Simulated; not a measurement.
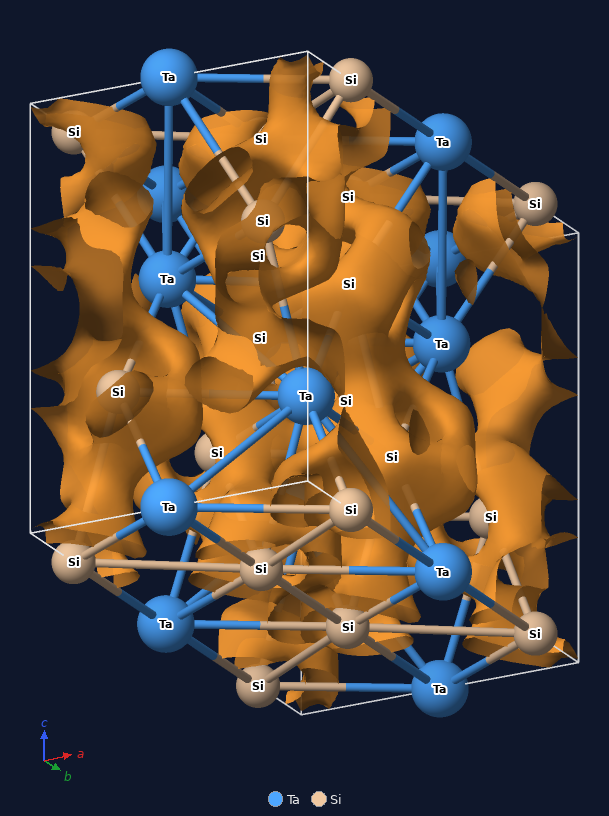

TaSi₂. Isosurface of the electron localisation function at 0.6 (orange), seen at an oblique angle. Core shells and regions of very low density are left out. Sticks mark near contacts.

Space group C222; changed on purpose from its base cell (strain -0.0600 x Voigt [1, 0, 0, 0, 0, 0], atoms carried along); not relaxed (largest force 0.3 eV/Å); computed pressure about 14 GPa in this cell; computed without spin polarisation.

All numbers below come from DFT PBEsol, scalar-relativistic, plane waves, PAW.

```yaml
crystal:
  lattice:
    - [4.47533, 0.00000, 0.00000]
    - [0.00000, 8.24628, 0.00000]
    - [0.00000, 0.00000, 6.55614]
  atoms:
    - { symbol: Ta, position: [0.50000, 0.00000, 0.00000] }
    - { symbol: Ta, position: [0.00000, 0.50000, 0.00000] }
    - { symbol: Ta, position: [0.25000, 0.25000, 0.66667] }
    - { symbol: Ta, position: [0.75000, 0.75000, 0.66667] }
    - { symbol: Ta, position: [0.75000, 0.25000, 0.33333] }
    - { symbol: Ta, position: [0.25000, 0.75000, 0.33333] }
    - { symbol: Si, position: [0.00000, 0.15928, 0.00000] }
    - { symbol: Si, position: [0.50000, 0.65928, 0.00000] }
    - { symbol: Si, position: [0.76108, 0.07964, 0.66667] }
    - { symbol: Si, position: [0.26108, 0.57964, 0.66667] }
    - { symbol: Si, position: [0.26108, 0.42036, 0.33333] }
    - { symbol: Si, position: [0.76108, 0.92036, 0.33333] }
    - { symbol: Si, position: [0.50000, 0.34072, 0.00000] }
    - { symbol: Si, position: [0.00000, 0.84072, 0.00000] }
    - { symbol: Si, position: [0.73892, 0.42036, 0.66667] }
    - { symbol: Si, position: [0.23892, 0.92036, 0.66667] }
    - { symbol: Si, position: [0.23892, 0.07964, 0.33333] }
    - { symbol: Si, position: [0.73892, 0.57964, 0.33333] }
```

Where are the electrons localised?

Answer. The surface consists of channels that run through the cell in one direction, counted in one cell of 18 atoms. Any copies at cell faces, edges or corners count once. Profiles from the grid: Si–Si (2.51 Å): the ELF peaks at about 0.70 between the atoms. Ta–Si (2.56 Å): the ELF peaks at about 0.70 in the valence shell of Si, 0.9 Å from its nucleus, and is about 0.40 at the midpoint.

Does the calculation give a band gap?

Answer. It has no gap at the Fermi level at this level of theory.

Run time: the PBEsol single point behind this (9 atoms in its input) took 3.2 min on 2 threads of AMD EPYC (Zen 3), with a peak memory of 0.83 GiB. Launch command: `dft run input.yaml --threads 2 --pin off --max-ram 5120MiB --backend cpu --events-out ev --progress --plain --runs-dir out`. The host was shared with other jobs. The program was a development build.
